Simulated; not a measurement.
The structure in question:

```
CELL_PARAMETERS angstrom
5.38732 0.00000 0.00000
0.00000 3.72773 0.00000
-1.20818 0.00000 9.23670
ATOMIC_POSITIONS crystal
Zr 0.28543 0.25000 0.65965
Zr 0.71457 0.75000 0.34035
Se 0.76344 0.25000 0.55706
Se 0.23656 0.75000 0.44294
Se 0.44914 0.25000 0.17089
Se 0.55086 0.75000 0.82911
Se 0.88932 0.25000 0.16150
Se 0.11068 0.75000 0.83850
```

What crystal do these data define?

Chemical formula ZrSe3. Space group: P2_1/m (No. 11). Lattice: primitive monoclinic. Atoms per cell: 8 (2 Zr, 6 Se). Each Zr atom is coordinated by eight Se at 2.72 to 2.86 Å. Se takes three kinds of site: 2e with four Zr at 2.74 to 2.86 Å; 2e with two Zr and one Se in a trigonal pyramidal arrangement (2.72 Å to Zr, 2.38 Å to Se); 2e with two Zr and one Se in a trigonal pyramidal arrangement (2.75 Å to Zr, 2.38 Å to Se). Some metal-metal contacts may not be counted. The contacts within bonding distance build ZrSe3 layers parallel to (001).

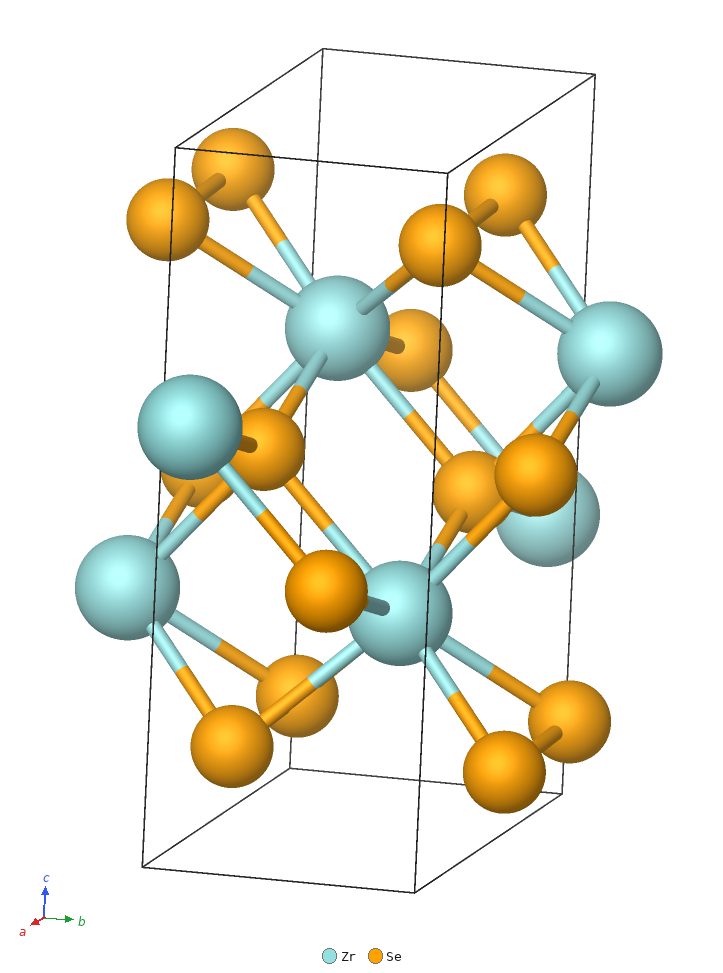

Shown here is a ball-and-stick view of the crystal, taken slightly off an axis. Thin lines show the conventional unit cell, with boundary atoms drawn in all their periodic places. The first bonded neighbours in the surrounding cells are also shown.

Its origin is a structure as deposited in the Crystallography Open Database. This is the structure after a relaxation with the program, DFT, PBE-D3(BJ), plane waves, PAW.

Cost: the PBE-D3(BJ) relaxation behind this (8 atoms in its input) needed 78 s (wall time) on 2 threads of AMD EPYC 7R13 (Zen 3), with a peak memory of 0.9 GiB. Command: `dft run input.yaml --threads 2 --pin off --max-ram 18432MiB --backend cpu --events-out ev --progress --plain --runs-dir out`. The host was shared with other jobs. The program was a development build.
